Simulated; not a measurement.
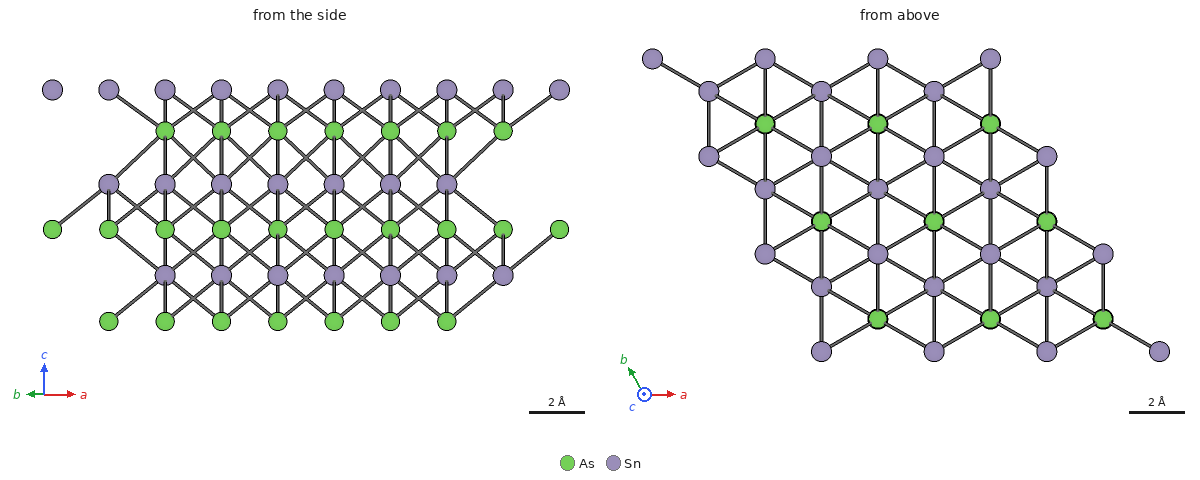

A ball-and-stick picture of a periodic slab, seen from the side and from above. The surface normal points up in side views; the vacuum is left out. 3×3 cells are drawn in the plane, with atoms at the edges repeated.

The cell holds 3 Sn, 3 As. The slab was cut from bulk SnAs (Fm-3m).

### What do the upper and lower surfaces expose?

The top face ends in Sn, the bottom face in As. The faces differ, so the slab can carry a dipole.

### What height do the atoms span?

About 8 Å from the lowest to the highest atom.

### State the number of planes and their content from above.

Six planes: Sn / As / Sn / As / Sn / As.

### Index the surface.

(1 1 1).

Electronic-structure method: unnamed code, DFT PBE, scalar-relativistic, plane waves, PAW. Parameters: an energy cutoff of 420 eV, k-points on a 9×9×1 grid, Gaussian smearing of 0.1 eV, no spin polarisation.

### Predict the work functions of both surfaces.

4.40 eV at the top and 5.46 eV at the bottom.

The cell started as a structure based on an entry of the Crystallography Open Database, from which, or from its relaxed cell, a slab was cut. The atoms were relaxed in a fixed cell with DFT PBE, scalar-relativistic, plane waves, PAW, but for three held in place.

Some atoms or directions were held in place while the rest relaxed, and force components of up to 1.3 eV/Å remain.

Cost: the PBE relaxation behind this (6 atoms in its input) took 60 s of wall time on 2 threads (processor not recorded). Command: `dft run input.yaml --threads 2 --pin off --max-ram 6144MiB --backend cpu --events-out ev --progress --plain --runs-dir out`. The program was a development build.
